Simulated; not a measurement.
Al2Ru (3 atoms in the cell), run with an electronic-structure code.

```
crystal:
  lattice:
    - [-1.560678882, 1.560678882, 4.2115520738]
    - [1.560678882, -1.560678882, 4.2115520738]
    - [1.560678882, 1.560678882, -4.2115520738]
  atoms:
    - { symbol: Al, position: [0.6466103694, 0.6466103694, 0.0] }
    - { symbol: Al, position: [0.3284582044, 0.3284582044, 0.0] }
    - { symbol: Ru, position: [0.0066556667, 0.0066556667, 0.0] }
basis:
  ecutwfc: 420
kpoints:
  mp_grid: { grid: [22, 22, 22] }
hamiltonian:
  xc: pbesol
scf:
  occupations: { method: gaussian, width: 1.0 }
  max_iter: 100
output:
  forces: true
  eigenvalues: true
  stress: true
```

Run as:
```bash
dft run input.yaml --threads 2 --pin off --max-ram 5120MiB --backend cpu --events-out ev --progress --plain --runs-dir out
```

> How does the iteration go?

Converged, in 6 iterations. The residual falls at every step. From the first spectrum the program read the system as a metal and chose the Kerker preconditioner. The input holds a fault (a smearing of electronvolts). The SCF closed all the same, which doesn't make the results meaningful for the real system.

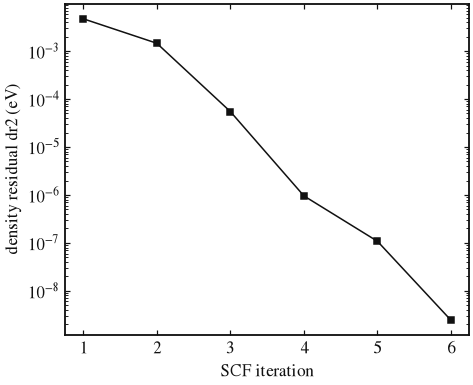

SCF iterations of a calculation: density residual dr2. The starting density is a sum of atomic densities corrected by a trained network.

The run behind this (3 atoms in its input) took 13 s on 2 threads of Intel Xeon Platinum 8488C (Sapphire Rapids), with a peak memory of 0.88 GiB. The host was shared, so the time is rough. The program was a development build.
